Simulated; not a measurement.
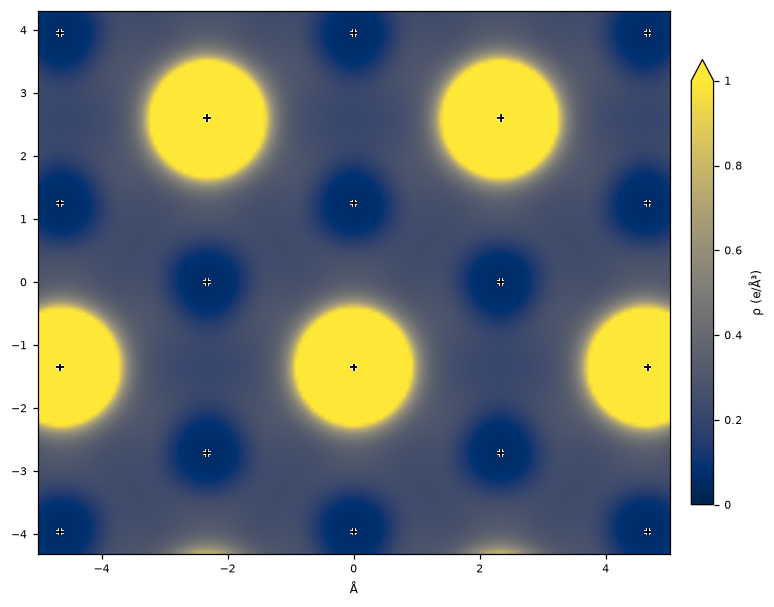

The valence electron density on a plane through atoms (crosses mark nuclei in the plane).

These are results of DFT LDA, scalar-relativistic, plane waves, PAW, not measurements.

Candidates:
A. Al2O3, a = 3.00 Å, b = 3.00 Å, c = 17.30 Å, α = 90.00°, β = 90.00°, γ = 120.00°. Space group R3m; a cell that goes back to a database of computed crystals (as listed there, or changed since), not necessarily the ambient phase; computed pressure about −4 GPa in this cell.
B. Al2Ru, a = 4.66 Å, b = 7.92 Å, c = 8.70 Å, α = 90.00°, β = 90.00°, γ = 90.00°. Space group Fddd; a cell that goes back to a database of computed crystals (as listed there, or changed since), not necessarily the ambient phase; computed without spin polarisation.
C. Te2Mo, a = 6.29 Å, b = 3.44 Å, c = 13.37 Å, α = 90.00°, β = 93.81°, γ = 90.00°. Space group P2₁/m; a cell that goes back to a database of computed crystals (as listed there, or changed since), not necessarily the ambient phase; computed without spin polarisation.

Which candidate gave the map?

Candidate B: Al2Ru on the (001) plane of the conventional cell, which holds Al and Ru. Al–Ru (2.60 Å): ρ at the midpoint is about 0.36 e/Å³. Al–Al (2.65 Å): ρ at the midpoint is about 0.24 e/Å³.

Wall time of the runs, where recorded: LDA single point (5 atoms), 40 s on one thread of Intel Xeon at 2.5 GHz (Skylake/Cascade Lake); LDA cell relaxation (6 atoms), 58 s on 2 threads of virtual AMD Turin (Zen 5). Each time covers all that its run computed. The hosts were shared, so the times are rough. The program was a development build.
